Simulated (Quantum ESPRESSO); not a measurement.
# Run report: InP, single-point calculation

The run: single-point calculation of InP (F-43m, 2 atoms in the cell). Method and program: Kohn-Sham DFT of a periodic cell, r2SCAN, SG15 PBE 1.2, no spin polarisation (Quantum ESPRESSO 7.5).

The structure derives from an entry of the Crystallography Open Database.

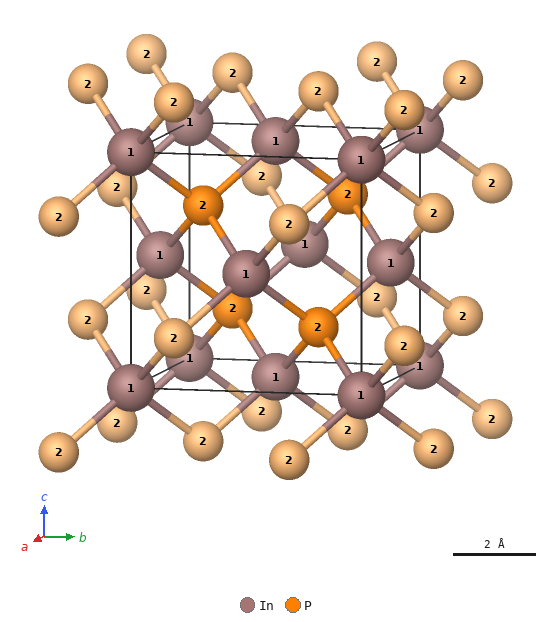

*The structure as given in the input (ball-and-stick view of the cell 4 times as large as that of the calculation, set on its symmetry axes, seen slightly off an axis; neighbours outside the cell are drawn fainter; atoms are numbered from 1 in the order of the input). An atom can appear more than once, as a periodic image.*

Near neighbours in the periodic cell (some may lie outside the picture): In has 4 P at 2.54 Å; P has 4 In at 2.54 Å.

**Key numbers**

```json
{"quantity": "outcome", "value": "converged"}
{"quantity": "space group (tolerance 0.01 Å)", "value": "F-43m (216)"}
{"quantity": "electrons treated", "value": "18"}
{"quantity": "free energy", "value": "−1592.2454 eV"}
{"quantity": "Fermi energy", "value": "7.813 eV"}
{"quantity": "gap on the k-point mesh", "value": "0.76 eV"}
{"quantity": "pressure", "value": "0.21 GPa"}
{"quantity": "largest force (length of the vector)", "value": "under 0.001 eV/Å"}
{"quantity": "hardware", "value": "2 threads of Arm Neoverse V2, 24 GiB of memory available, shared host"}
{"quantity": "wall time", "value": "2.8 min (CPU time 5.6 min)"}
{"quantity": "peak memory", "value": "0.26 GiB"}
```

**Remarks**

Further notes kept with the run: potentials made for another functional. Notes on the run: SCF correction compared to forces is large. Points of doubt noted for this run: potentials made for another functional.

**The input**
```
&CONTROL
  calculation = 'scf'
  prefix = 'pwscf'
  outdir = './tmp'
  pseudo_dir = './pseudo'
  tprnfor = .true.
  tstress = .true.
  disk_io = 'nowf'
/
&SYSTEM
  ibrav = 0
  nat = 2
  ntyp = 2
  ecutwfc = 70
  nbnd = 15
  input_dft = 'r2scan'
  occupations = 'smearing'
  smearing = 'fd'
  degauss = 0.00367493
  nosym = .true.
  nr1 = 48
  nr2 = 48
  nr3 = 48
/
&ELECTRONS
  conv_thr = 1d-08
  electron_maxstep = 120
  mixing_beta = 0.5
/
ATOMIC_SPECIES
In   114.8180 In_ONCV_PBE-1.2.upf
P     30.9738 P_ONCV_PBE-1.2.upf
CELL_PARAMETERS angstrom
   0.0000000000    2.9305000000    2.9305000000
   2.9305000000    0.0000000000    2.9305000000
   2.9305000000    2.9305000000    0.0000000000
ATOMIC_POSITIONS crystal
In     0.0000000000    0.0000000000    0.0000000000
P      0.7500000000    0.7500000000    0.7500000000
K_POINTS automatic
6 6 6 0 0 0
```

Run as:
```bash
OMP_NUM_THREADS=1 mpirun -n 2 pw.x -nk 2 -in pw.in > pw.out
```

**What the program printed**
```
This program is part of the open-source Quantum ESPRESSO suite
     for quantum simulation of materials; please cite
         "P. Giannozzi et al., J. Phys.:Condens. Matter 21 395502 (2009);
         "P. Giannozzi et al., J. Phys.:Condens. Matter 29 465901 (2017);
         "P. Giannozzi et al., J. Chem. Phys. 152 154105 (2020);
          URL
     in publications or presentations arising from this work. More details at

     IMPORTANT: XC functional enforced from input :
     Exchange-correlation= R2SCAN
                           (   0   0   0   0   0 497 498)
     Any further DFT definition will be discarded
     Please, verify this is what you really want

     K-points division:     npool     =       2
     Subspace diagonalization in iterative solution of the eigenvalue problem:
     a serial algorithm will be used

     G-vector sticks info
     --------------------
     sticks:   dense  smooth     PW     G-vecs:    dense   smooth      PW
     Sum        1177    1177    361                26813    26813    4477

     Using Slab Decomposition

     bravais-lattice index     =            0
     lattice parameter (alat)  =       7.8317  a.u.
     unit-cell volume          =     339.6658 (a.u.)^3
     number of atoms/cell      =            2
     number of atomic types    =            2
     number of electrons       =        18.00
     number of Kohn-Sham states=           15
     kinetic-energy cutoff     =      70.0000  Ry
     charge density cutoff     =     280.0000  Ry
     scf convergence threshold =      1.0E-08
     mixing beta               =       0.5000
     number of iterations used =            8  plain     mixing
     Exchange-correlation= R2SCAN
                           (   0   0   0   0   0 497 498)

     celldm(1)=   7.831692  celldm(2)=   0.000000  celldm(3)=   0.000000
     celldm(4)=   0.000000  celldm(5)=   0.000000  celldm(6)=   0.000000

     crystal axes: (cart. coord. in units of alat)
               a(1) = (   0.000000   0.707107   0.707107 )
               a(2) = (   0.707107   0.000000   0.707107 )
               a(3) = (   0.707107   0.707107   0.000000 )

     reciprocal axes: (cart. coord. in units 2 pi/alat)
               b(1) = ( -0.707107  0.707107  0.707107 )
               b(2) = (  0.707107 -0.707107  0.707107 )
               b(3) = (  0.707107  0.707107 -0.707107 )

     PseudoPot. # 1 for In read from file:
     In_ONCV_PBE-1.2.upf
     Pseudo is Norm-conserving, Zval = 13.0
     Generated using ONCVPSP code by D. R. Hamann
     Using radial grid of  602 points,  6 beta functions with:
                l(1) =   0
                l(2) =   0
                l(3) =   1
                l(4) =   1
                l(5) =   2
                l(6) =   2

     PseudoPot. # 2 for P  read from file:
     P_ONCV_PBE-1.2.upf
     Pseudo is Norm-conserving, Zval =  5.0
     Generated using ONCVPSP code by D. R. Hamann
     Using radial grid of  602 points,  4 beta functions with:
                l(1) =   0
                l(2) =   0
                l(3) =   1
                l(4) =   1

     atomic species   valence    mass     pseudopotential
     In               13.00   114.81800     In( 1.00)
     P                 5.00    30.97380     P ( 1.00)

     No symmetry found

   Cartesian axes

     site n.     atom                  positions (alat units)
         1        In     tau(   1) = (   0.0000000   0.0000000   0.0000000  )
         2        P      tau(   2) = (   1.0606602   1.0606602   1.0606602  )

     number of k points=   112  Fermi-Dirac smearing, width (Ry)=  0.0037

     Number of k-points >= 100: set verbosity='high' to print them.

     Dense  grid:    26813 G-vectors     FFT dimensions: (  48,  48,  48)

     WARNING: libxc functional with ID  497 depends
      on external parameters: check the user_guide of
      QE if you need to modify them or to check their
      default values.

     WARNING: libxc functional with ID  498 depends
      on external parameters: check the user_guide of
      QE if you need to modify them or to check their
      default values.

     Initial potential from superposition of free atoms

     starting charge      17.8730, renormalised to      18.0000
     Starting wfcs are random

     Self-consistent Calculation

     iteration #  1     ecut=    70.00 Ry     beta= 0.50
     Davidson diagonalization with overlap
     ethr =  1.00E-02,  avg # of iterations =  9.5

     total energy              =    -116.88046744 Ry
     estimated scf accuracy    <      18.26745160 Ry

     iteration #  2     ecut=    70.00 Ry     beta= 0.50
     Davidson diagonalization with overlap
     ethr =  1.00E-02,  avg # of iterations =  1.0

     total energy              =    -117.01867234 Ry
     estimated scf accuracy    <       6.19692653 Ry

     iteration #  3     ecut=    70.00 Ry     beta= 0.50
     Davidson diagonalization with overlap
     ethr =  1.00E-02,  avg # of iterations =  1.0

     total energy              =    -117.02632138 Ry
     estimated scf accuracy    <       0.14789267 Ry

     iteration #  4     ecut=    70.00 Ry     beta= 0.50
     Davidson diagonalization with overlap
     ethr =  8.22E-04,  avg # of iterations =  1.1

     total energy              =    -117.02773030 Ry
     estimated scf accuracy    <       0.00039875 Ry

     iteration #  5     ecut=    70.00 Ry     beta= 0.50
     Davidson diagonalization with overlap
     ethr =  2.22E-06,  avg # of iterations = 10.0

     total energy              =    -117.02787754 Ry
     estimated scf accuracy    <       0.00019464 Ry

     iteration #  6     ecut=    70.00 Ry     beta= 0.50
     Davidson diagonalization with overlap
     ethr =  1.08E-06,  avg # of iterations =  1.0

     total energy              =    -117.02787989 Ry
     estimated scf accuracy    <       0.00000932 Ry

     iteration #  7     ecut=    70.00 Ry     beta= 0.50
     Davidson diagonalization with overlap
     ethr =  5.18E-08,  avg # of iterations =  1.2

     total energy              =    -117.02788029 Ry
     estimated scf accuracy    <       0.00000035 Ry

     iteration #  8     ecut=    70.00 Ry     beta= 0.50
     Davidson diagonalization with overlap
     ethr =  1.94E-09,  avg # of iterations =  2.8

     total energy              =    -117.02788035 Ry
     estimated scf accuracy    <       0.00000008 Ry

     iteration #  9     ecut=    70.00 Ry     beta= 0.50
     Davidson diagonalization with overlap
     ethr =  4.55E-10,  avg # of iterations =  1.4

     End of self-consistent calculation

     Number of k-points >= 100: set verbosity='high' to print the bands.

     the Fermi energy is     7.8131 ev

!    total energy              =    -117.02788036 Ry
     estimated scf accuracy    <          1.4E-09 Ry
     smearing contrib. (-TS)   =      -0.00000051 Ry
     internal energy E=F+TS    =    -117.02787985 Ry

     The total energy is F=E-TS. E is the sum of the following terms:
     one-electron contribution =     -40.84834254 Ry
     hartree contribution      =      30.12708316 Ry
     xc contribution           =     -16.58621627 Ry
     ewald contribution        =     -89.72040420 Ry

     convergence has been achieved in   9 iterations

     Forces acting on atoms (cartesian axes, Ry/au):

     atom    1 type  1   force =     0.00000012   -0.00000042    0.00000217
     atom    2 type  2   force =    -0.00000012    0.00000042   -0.00000217

     Total force =     0.000003     Total SCF correction =     0.000006
     SCF correction compared to forces is large: reduce conv_thr to get better values

     Computing stress (Cartesian axis) and pressure

          total   stress  (Ry/bohr**3)                   (kbar)     P=        2.14
   0.00001455  -0.00000000   0.00000000            2.14       -0.00        0.00
  -0.00000000   0.00001455  -0.00000000           -0.00        2.14       -0.00
   0.00000000  -0.00000000   0.00001455            0.00       -0.00        2.14

=------------------------------------------------------------------------------=
   JOB DONE.
=------------------------------------------------------------------------------=
```

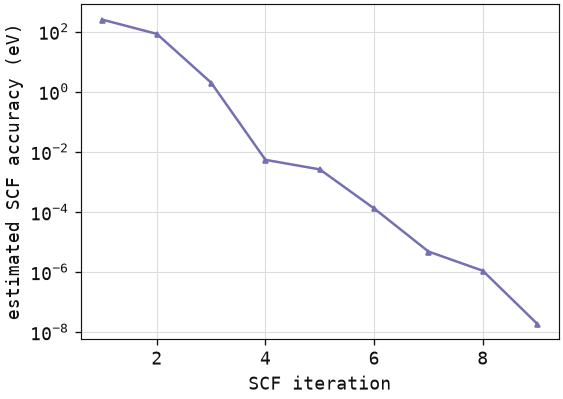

*Convergence of the self-consistent field: estimated SCF accuracy against the iteration.*

The field takes 9 iterations in all.
